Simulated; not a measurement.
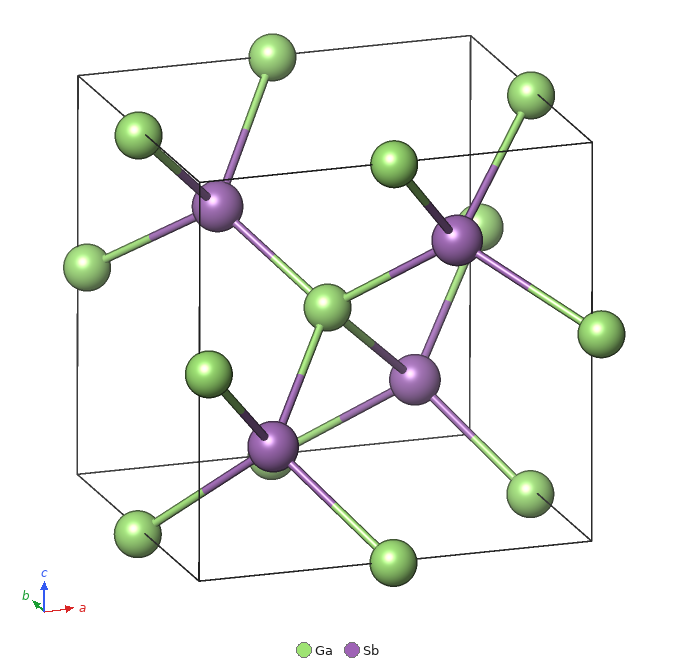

The crystal in a ball-and-stick representation, seen slightly off an axis. The unit cell is outlined; an atom on or near a face, edge or corner is repeated at each equivalent position.

The box has a = 6.07 Å, b = 6.12 Å, c = 6.13 Å, α = 90.36°, β = 88.96°, γ = 89.85°.

Contacts drawn as bonds: Ga–Sb up to 3.12 Å (cut-off distances).

The composition is GaSb.

### Give the coordination environment of Sb.

Four Ga in a distorted tetrahedral arrangement at about 2.3 to 2.9 Å.

### Describe the environment of the Ga atoms.

Four Sb in a distorted tetrahedral arrangement at about 2.3 to 2.9 Å.

### What kind of network do the bonds form?

The bonds build a three-dimensional framework.

### From which higher-symmetry structure does this one deviate slightly?

It is a distorted form of a face-centred cubic structure, space group F-43m (No. 216) within 0.60 Å: zinc blende (sphalerite type).

Provenance: a structure as deposited in the Crystallography Open Database. The cell was then strained or its atoms displaced on purpose. The program was used for an electronic-structure calculation on it.

At this level of theory the cell isn't at rest (force components up to 3.3 eV/Å), so its distances can differ from those at equilibrium, the more so the softer the solid.

Timing: the r2SCAN single point behind this (8 atoms in its input) needed 2.1 min of wall time on one thread of Arm Neoverse V1, with a peak memory of 0.97 GiB. The command was `dft run input.yaml --threads 1 --pin off --max-ram 2560MiB --backend cpu --events-out ev --progress --plain --runs-dir out`. The host was shared, so the time is rough. The program was a development build.
